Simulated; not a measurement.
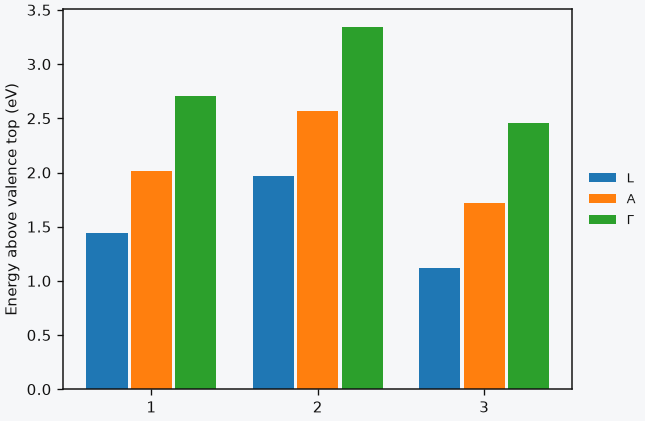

Lowest conduction level at each named k point, counted from the valence-band top at M, by several methods on one cell of Bi₂O₃, space group P-3m1 (No. 164), 5 atoms in the cell, relaxed with r2SCAN+rVV10, then under +4.57 % hydrostatic strain; a = 4.027 Å, c = 6.165 Å (hexagonal axes). All runs are without spin-orbit coupling and carry no moments. The names follow the standardised cell of this lattice; in reduced coordinates of the cell that was run, L is (0.5, 0, 0.5), A is (0, 0, 0.5) and M is (0.5, 0, 0). The cell is at −8 GPa in PBE.

Which column is which method? They are HSE06, PBE and r2SCAN.

1 is r2SCAN; 2 is HSE06; 3 is PBE.

| method | program | L (eV) | A (eV) | Γ (eV) |
| --- | --- | --- | --- | --- |
| PBE | unnamed code | 1.12 | 1.72 | 2.46 |
| r2SCAN | unnamed code | 1.44 | 2.01 | 2.71 |
| HSE06 | unnamed code | 1.97 | 2.57 | 3.34 |

Does HSE06 shift these levels rigidly from PBE?

The shifts are +0.85 eV at L, +0.85 eV at A and +0.88 eV at Γ, and at points that aren't plotted +0.91 eV (M), +1.03 eV (K) and +0.98 eV (H): over the named points that both runs hold, a spread of 0.18 eV on a mean of 0.92 eV, so one shift describes them only roughly.

Settings. PBE: built-in PAW set, 12×12×4 k mesh, 420 eV cutoff, Fermi-Dirac smearing of 0.02 eV. r2SCAN: built-in PAW set, 12×12×4 k mesh, 500 eV cutoff, fixed occupations. HSE06: built-in PAW set, 6×6×4 k mesh, 420 eV cutoff, fixed occupations.

Spin-orbit coupling is left out, which matters for Bi. The cell comes from a database of computed structures, and whether it is the stable form of this composition wasn't checked. r2SCAN and HSE06: the PAW data sets were made with another functional. The names follow the standardised cell of this lattice; in reduced coordinates of the cell that was run, M is (0.5, 0, 0), K is (0.333, 0.333, 0) and H is (0.333, 0.333, 0.5).

Wall times with 5 atoms in the input: PBE single point, 3 s; r2SCAN single point, 7.4 s; HSE06 single point, 89 s. They ran on 4 threads of Arm Neoverse V1. Launch command: `dft run input.yaml --threads 4 --pin off --max-ram 4608MiB --backend cpu --events-out ev --progress --plain --runs-dir out`. Each time covers all that its run computed. The hosts were shared with other jobs. The program was a development build.
